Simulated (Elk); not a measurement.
Band-structure calculation, with input and output: LiHg (part 2 of 2)

LiHg (Pm-3m, 2 atoms in the cell); DFT, PBE, all-electron APW+lo, Dirac cores, scalar-relativistic bands, no spin polarisation (Elk 11.2.3 (patched build)); R·Gmax 7.5, 10×10×10 k-mesh. The structure derives from an entry of the Crystallography Open Database.

Geometry of the input (Å; fractional positions):
```
3.2870  0.0000  0.0000
0.0000  3.2870  0.0000
0.0000  0.0000  3.2870
Li 0.0000  0.0000  0.0000
Hg 0.5000  0.5000  0.5000
```

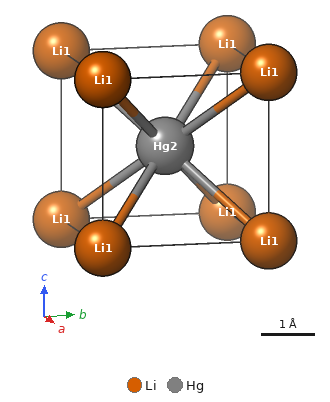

**Figure 1.** The structure as given in the input (ball-and-stick view of the cell of the calculation, seen slightly off an axis; atoms are numbered from 1 in the order of the input).

INFO.OUT, continued:
```
Energies :
 Fermi                       :     0.63513785935987E-01
 sum of occupied eigenvalues :     -12128.794314358
 electron kinetic            :      22689.866463999
 core electron kinetic       :      22482.046812790
 Coulomb                     :     -41986.001004452
 Coulomb potential           :     -34340.145775134
 nuclear-nuclear             :     -1494.7339461178
 electron-nuclear            :     -46668.536783416
 Hartree                     :      6177.2697250819
 Madelung                    :     -24815.928116885
 xc potential                :     -478.51500322302
 exchange                    :     -370.30644177987
 correlation                 :     -4.9952993926745
 electron entropic           :    -0.12308559318727E-03
 total energy                :     -19671.436404711

Charges :
 core                        :    62.00000000
 valence                     :    21.00000000
 interstitial                :    1.623006089
 muffin-tins (core leakage)
  species : 1 (Li)
   atom 1                    :    2.219415477     (   0.000000000    )
  species : 2 (Hg)
   atom 1                    :    79.15757843     (  0.3182036552E-04)
 total in muffin-tins        :    81.37699391
 total calculated charge     :    83.00072879
 total charge                :    83.00000000
 error                       :   0.7287922711E-03

RMS change in Kohn-Sham potential (target) :    7.441552697     (  0.1000000000E-05)
Absolute change in total energy (target)   :    1.947958598     (  0.1000000000E-04)

[... loops left out ...]

┌──────────────────┐
│ Loop number : 17 │
└──────────────────┘

Energies :
 Fermi                       :     0.17793844283108
 sum of occupied eigenvalues :     -12124.854629174
 electron kinetic            :      22697.287235973
 core electron kinetic       :      22483.859410957
 Coulomb                     :     -41991.043404494
 Coulomb potential           :     -34330.577651788
 nuclear-nuclear             :     -1494.7339461178
 electron-nuclear            :     -46687.817552659
 Hartree                     :      6191.5080942827
 Madelung                    :     -24825.754578600
 xc potential                :     -491.56421335928
 exchange                    :     -370.63328089954
 correlation                 :     -4.9984143047822
 electron entropic           :    -0.13347486729891E-03
 total energy                :     -19669.387997200

Charges :
 core                        :    62.00000000
 valence                     :    21.00000000
 interstitial                :    1.475862971
 muffin-tins (core leakage)
  species : 1 (Li)
   atom 1                    :    2.188476287     (   0.000000000    )
  species : 2 (Hg)
   atom 1                    :    79.33566074     (  0.2899525039E-04)
 total in muffin-tins        :    81.52413703
 total calculated charge     :    83.00052729
 total charge                :    83.00000000
 error                       :   0.5272860703E-03

RMS change in Kohn-Sham potential (target) :   0.2563119716E-07 (  0.1000000000E-05)
Absolute change in total energy (target)   :   0.5307731044E-05 (  0.1000000000E-04)

Convergence targets achieved

┌──────────────────┐
│ Loop number : 18 │
└──────────────────┘

Energies :
 Fermi                       :     0.17793844332505
 sum of occupied eigenvalues :     -12124.854629090
 electron kinetic            :      22697.287235882
 core electron kinetic       :      22483.859410840
 Coulomb                     :     -41991.043404393
 Coulomb potential           :     -34330.577651715
 nuclear-nuclear             :     -1494.7339461178
 electron-nuclear            :     -46687.817552528
 Hartree                     :      6191.5080942528
 Madelung                    :     -24825.754578536
 xc potential                :     -491.56421325695
 exchange                    :     -370.63328089817
 correlation                 :     -4.9984143047640
 electron entropic           :    -0.13347486755680E-03
 total energy                :     -19669.387997189

Charges :
 core                        :    62.00000000
 valence                     :    21.00000000
 interstitial                :    1.475862971
 muffin-tins (core leakage)
  species : 1 (Li)
   atom 1                    :    2.188476287     (   0.000000000    )
  species : 2 (Hg)
   atom 1                    :    79.33566074     (  0.2899524795E-04)
 total in muffin-tins        :    81.52413703
 total calculated charge     :    83.00052729
 total charge                :    83.00000000
 error                       :   0.5272860547E-03

┌──────────────────────────────┐
│ Self-consistent loop stopped │
└──────────────────────────────┘

Wrote STATE.OUT
```

File EVALCORE.OUT:
```
Species :    1 (Li), atom :    1

Species :    2 (Hg), atom :    1
 n =  1, l =  0, k =  1 :   -3051.753887
 n =  2, l =  0, k =  1 :   -540.2099553
 n =  2, l =  1, k =  1 :   -518.1950007
 n =  2, l =  1, k =  2 :   -446.6015925
 n =  3, l =  0, k =  1 :   -127.9838875
 n =  3, l =  1, k =  1 :   -118.0905665
 n =  3, l =  1, k =  2 :   -102.2314525
 n =  3, l =  2, k =  2 :   -85.89603658
 n =  3, l =  2, k =  3 :   -82.49870001
 n =  4, l =  0, k =  1 :   -27.93813349
 n =  4, l =  1, k =  1 :   -23.69947525
 n =  4, l =  1, k =  2 :   -19.87000563
 n =  4, l =  2, k =  2 :   -12.95432193
 n =  4, l =  2, k =  3 :   -12.24044559
 n =  4, l =  3, k =  3 :   -3.341346230
 n =  4, l =  3, k =  4 :   -3.187141761
 n =  5, l =  0, k =  1 :   -4.064143341
```

File EFG.OUT:
```
(electric field gradient tensor is in Cartesian coordinates)


Species :    1 (Li), atom :    1

 EFG tensor :
 -0.6466195566E-16 -0.6272410736E-18  0.1071368582E-17
 -0.6272410736E-18 -0.7083697233E-16  0.7693237561E-17
  0.1071368582E-17  0.7693237561E-17  0.1354989280E-15
 trace :  -0.6162975822E-30
 eigenvalues :
 -0.7119153935E-16 -0.6459930521E-16  0.1357908446E-15


Species :    2 (Hg), atom :    1

 EFG tensor :
  0.1498222988E-15 -0.7451549701E-16  0.1913150664E-15
 -0.7451549701E-16 -0.8878373454E-16  0.1948783049E-16
  0.1913150664E-15  0.1948783049E-16 -0.6103856428E-16
 trace :  -0.6656013888E-30
 eigenvalues :
 -0.2020166709E-15 -0.6914814393E-16  0.2711648149E-15
```

File LINENGY.OUT:
```
Species : 1 (Li), atom : 1
 APW functions :
  l = 0, energy derivative = 0 :   0.1500000000
  l = 1, energy derivative = 0 :   0.1500000000
  l = 2, energy derivative = 0 :   0.1500000000
  l = 3, energy derivative = 0 :   0.1500000000
  l = 4, energy derivative = 0 :   0.1500000000
  l = 5, energy derivative = 0 :   0.1500000000
  l = 6, energy derivative = 0 :   0.1500000000
  l = 7, energy derivative = 0 :   0.1500000000
  l = 8, energy derivative = 0 :   0.1500000000
 local-orbital functions :
  l.o. = 1, l = 0, energy derivative = 0 :   0.1500000000
  l.o. = 1, l = 0, energy derivative = 1 :   0.1500000000
  l.o. = 2, l = 1, energy derivative = 0 :   0.1500000000
  l.o. = 2, l = 1, energy derivative = 1 :   0.1500000000
  l.o. = 3, l = 0, energy derivative = 0 :   0.1500000000
  l.o. = 3, l = 0, energy derivative = 0 :   -1.524473338
  l.o. = 4, l = 0, energy derivative = 0 :   0.1500000000
  l.o. = 4, l = 0, energy derivative = 1 :   0.1500000000
  l.o. = 4, l = 0, energy derivative = 2 :   0.1500000000
  l.o. = 5, l = 1, energy derivative = 0 :   0.1500000000
  l.o. = 5, l = 1, energy derivative = 1 :   0.1500000000
  l.o. = 5, l = 1, energy derivative = 2 :   0.1500000000

Species : 2 (Hg), atom : 1
 APW functions :
  l = 0, energy derivative = 0 :   0.1500000000
  l = 1, energy derivative = 0 :   0.1500000000
  l = 2, energy derivative = 0 :   0.1500000000
  l = 3, energy derivative = 0 :   0.1500000000
  l = 4, energy derivative = 0 :   0.1500000000
  l = 5, energy derivative = 0 :   0.1500000000
  l = 6, energy derivative = 0 :   0.1500000000
  l = 7, energy derivative = 0 :   0.1500000000
  l = 8, energy derivative = 0 :   0.1500000000
 local-orbital functions :
  l.o. = 1, l = 0, energy derivative = 0 :   0.1500000000
  l.o. = 1, l = 0, energy derivative = 1 :   0.1500000000
  l.o. = 2, l = 1, energy derivative = 0 :   0.1500000000
  l.o. = 2, l = 1, energy derivative = 1 :   0.1500000000
  l.o. = 3, l = 2, energy derivative = 0 :   0.1500000000
  l.o. = 3, l = 2, energy derivative = 1 :   0.1500000000
  l.o. = 4, l = 1, energy derivative = 0 :   0.1500000000
  l.o. = 4, l = 1, energy derivative = 0 :   -2.165123092
  l.o. = 5, l = 2, energy derivative = 0 :   0.1500000000
  l.o. = 5, l = 2, energy derivative = 0 :  -0.7562191524E-01
```

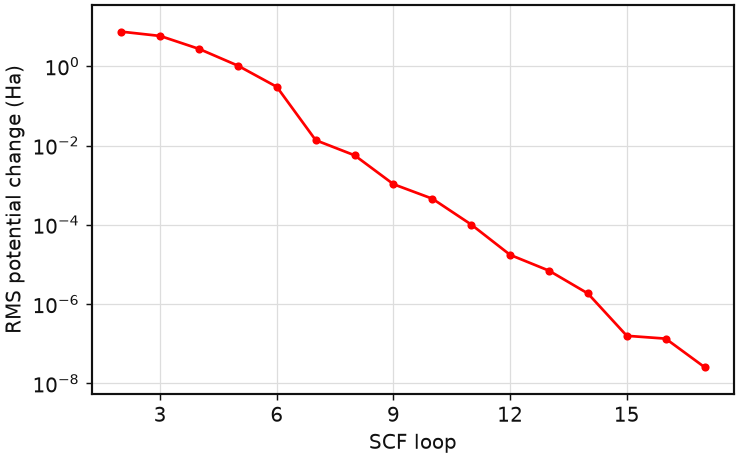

**Figure 2.** Convergence of the self-consistent field: RMS potential change against the SCF loop. The residual falls at every step.

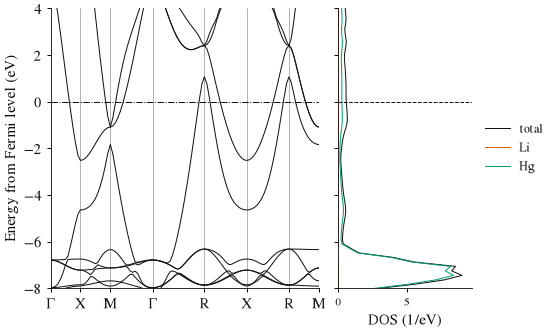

**Figure 3.** Band structure along Γ–X–M–Γ–R–X–R–M and density of states (resolved by atom and angular momentum inside the muffin-tin spheres), with energies from the Fermi level. Bands cross the Fermi level: a metal at this level of theory.

Key numbers:

```json
{"quantity": "outcome", "value": "converged"}
{"quantity": "space group (tolerance 0.01 Å)", "value": "Pm-3m (221)"}
{"quantity": "total energy", "value": "−19669.387997 hartree"}
{"quantity": "Fermi energy", "value": "0.177938 hartree"}
{"quantity": "electronic character", "value": "metal"}
{"quantity": "wall time", "value": "21 s"}
{"quantity": "peak memory", "value": "0.06 GiB"}
```

Notes:

Spin–orbit coupling is left out, which matters for Hg.

Hardware: one thread of Arm Neoverse V2. The host was shared with other jobs.
